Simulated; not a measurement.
System: LuGa5Co.

Space group P4/mmm; computed without spin polarisation. The cell comes from a database of computed structures, not from a measurement.

```cif
data_structure
_symmetry_space_group_name_H-M 'P 1'
_symmetry_Int_Tables_number 1
_cell_length_a 4.2053
_cell_length_b 4.2053
_cell_length_c 6.7510
_cell_angle_alpha 90.000
_cell_angle_beta 90.000
_cell_angle_gamma 90.000
_cell_volume 119.39
loop_
_atom_site_label
_atom_site_type_symbol
_atom_site_fract_x
_atom_site_fract_y
_atom_site_fract_z
_atom_site_occupancy
Lu1 Lu 0.00000 0.00000 0.00000 1
Ga1 Ga 0.00000 0.50000 0.30773 1
Ga2 Ga 0.00000 0.50000 0.69227 1
Ga3 Ga 0.50000 0.00000 0.30773 1
Ga4 Ga 0.50000 0.00000 0.69227 1
Ga5 Ga 0.50000 0.50000 0.00000 1
Co1 Co 0.00000 0.00000 0.50000 1
```

The calculation used DFT PBE, scalar-relativistic, plane waves, PAW.

**What makes up the frontier states of this crystal?**

The calculation finds no gap at the Fermi level. The states at the Fermi level: Ga 4p (45 %), Co 3d (30 %) and Lu 5d (15 %) by Löwdin projection on a minimal orbital set; in space Ga about 55 %, Co about 30 % and Lu about 10 %.

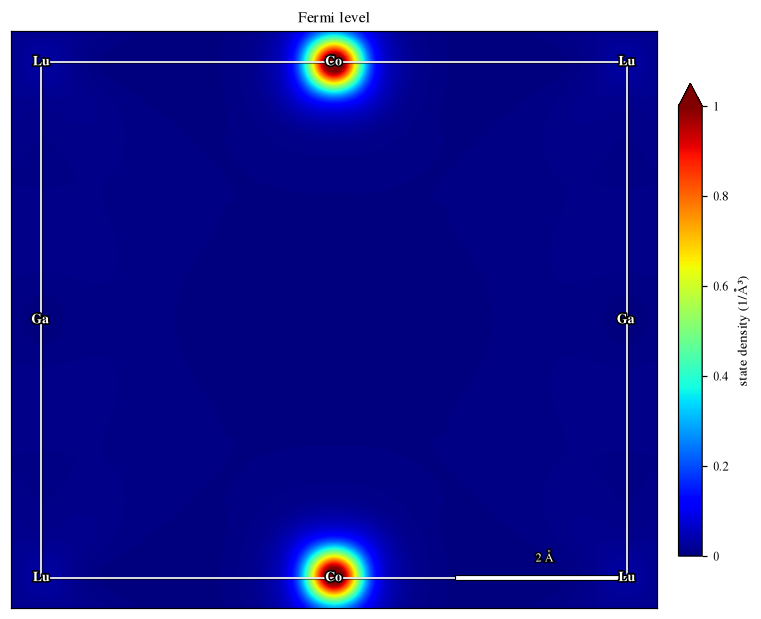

Computed densities of these states (window −0.25 to +0.25 eV about the Fermi level) on the (110) plane of the conventional cell.

In a PAW calculation such maps are meaningful between the atoms, not at the nuclei.

Run times: of two timed runs behind this (inputs of 7 atoms), the shorter took 46 s of wall time and the longer 82 s, on 2 threads of Arm Neoverse N1. Launch command: `dft run input.yaml --threads 2 --pin off --max-ram 4096MiB --backend cpu --events-out ev --progress --plain --runs-dir out`. The hosts were shared, so the times are rough. The program was a development build.
